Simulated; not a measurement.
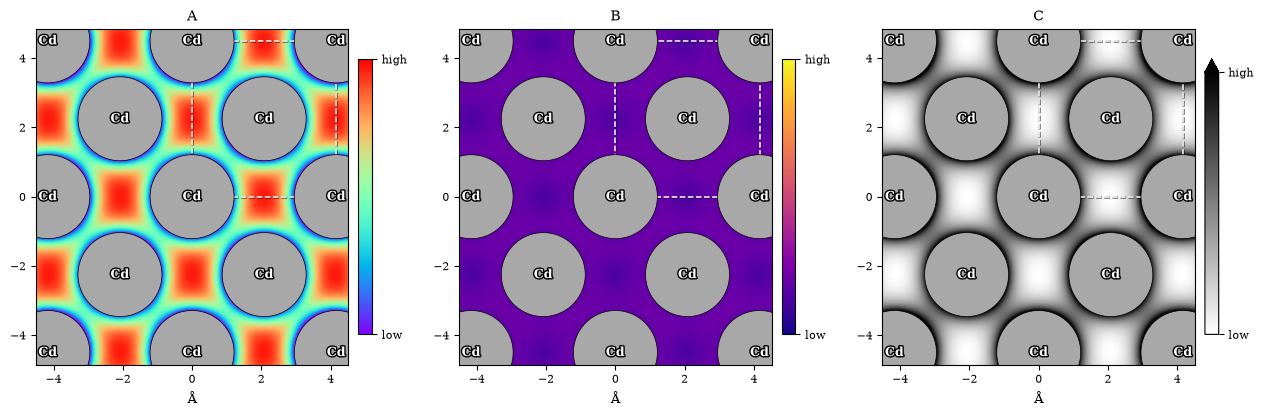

Cd: 3 fields on the (110) plane of the conventional cell, with unlabelled colour scales. Grey discs cover the atomic cores.

Space group I4/mmm; a cell that goes back to a database of computed crystals (as listed there, or changed since), not necessarily the ambient phase; computed pressure about 4 GPa in this cell.

Level of theory: DFT PBE, scalar-relativistic, plane waves, PAW.

Input

```
crystal:
  lattice:
    - [0.0, 2.2495161112, 2.0823770642]
    - [2.2495161112, 0.0, 2.0823770642]
    - [2.2495161112, 2.2495161112, 0.0]
  atoms:
    - { symbol: Cd, position: [0.0, 0.0, 0.0] }
basis:
  ecutwfc: 420
kpoints:
  mp_grid: { grid: [18, 18, 18] }
hamiltonian:
  xc: pbe
scf:
  occupations: { method: gaussian, width: 0.15 }
output:
  forces: true
  stress: true
  eigenvalues: true
  write_density: true
  write_potential: true
  elf: true
  volumetric_format: npy
```

Run with:

```sh
dft run input.yaml --threads 1 --pin off --max-ram 2048MiB --backend cpu --events-out ev --progress --plain --runs-dir out
```

Below, planes, directions and counts refer to the conventional cell (a = 3.18 Å, b = 3.18 Å, c = 4.16 Å, α = 90.00°, β = 90.00°, γ = 90.00°).

Question: The panels show electron localisation function, electrostatic potential energy of an electron and valence pseudo-density in some order. Assign them.

Answer: Panel A: electrostatic potential energy of an electron (low next to the atoms, rising into the space between them). Panel B: electron localisation function. Panel C: valence pseudo-density. From the grid: Cd–Cd (3.07 Å): ρ at the midpoint is about 0.17 e/Å³; the ELF is about 0.20 at the midpoint (no localised pair shows between them).

Timing: the PBE single point behind this took 6.9 s of wall time on one thread of Arm Neoverse V2, with a peak memory of 0.38 GiB. The host was shared with other jobs. The program was a development build.
